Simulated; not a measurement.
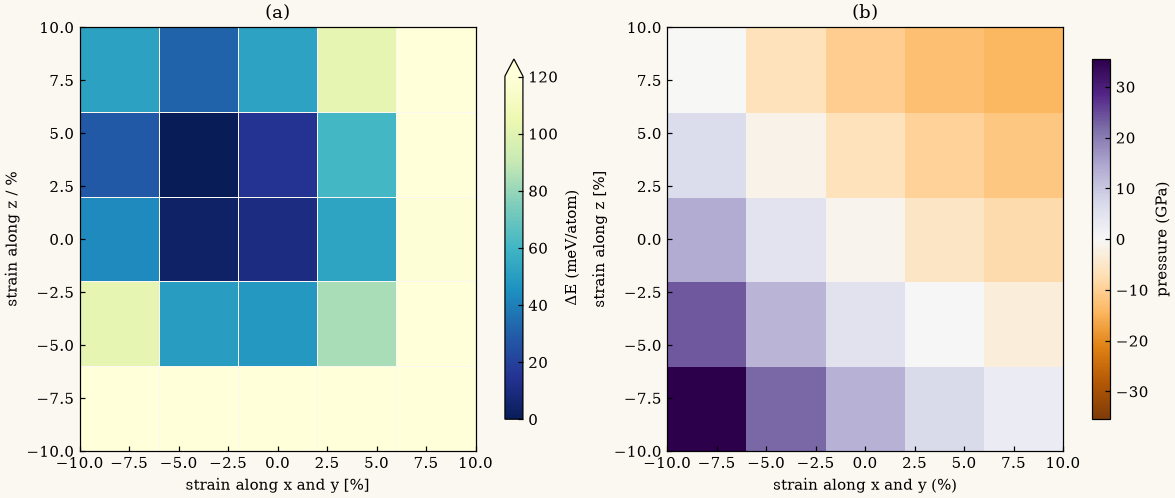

CaH2O2 (P-3m1, No. 164; 5 atoms in the cell). The cell is strained homogeneously, by one strain along x and y and another along z, with fractional coordinates fixed (x along [1 0 0], z along [0 0 1] of the conventional cell). Coordinates scanned: (1) strain along x and y; (2) strain along z. The grid has 5 × 5 points. Energies are in meV/atom, from the lowest grid point. The reference cell is the one listed in the database, not relaxed at this level. These are results of DFT LDA, scalar-relativistic, plane waves, PAW, not measurements. Settings: cutoff 420 eV, k-mesh 9×9×6 in the order of the run's cell vectors, gaussian smearing 0.05 eV, no spin polarisation.

Panel (a) is the energy; panel (b) is the computed pressure, in GPa.

The picture shows one coloured cell a grid point, one colour for all values above the top of the scale.

Question: How does the pressure vary over the map, and what is it at the lowest grid point?

Answer: It runs from −14.2 GPa at strain along x and y = 8 %, strain along z = 8 % to 35.5 GPa at strain along x and y = −8 %, strain along z = −8 %. At the lowest grid point, strain along x and y = −4 %, strain along z = 4 %, it is −1.4 GPa.

```
strain along z ↓, strain along x and y →    −8    −4      0      4      8
                                       8  −0.2  −6.5  −10.5  −12.9  −14.2
                                       4   6.2  −1.4   −6.4   −9.6  −11.4
                                       0  14.1   4.8   −1.3   −5.3   −7.9
                                      −4  23.7  12.6    5.1    0.0   −3.3
                                      −8  35.5  22.2   13.1    6.8    2.5
```
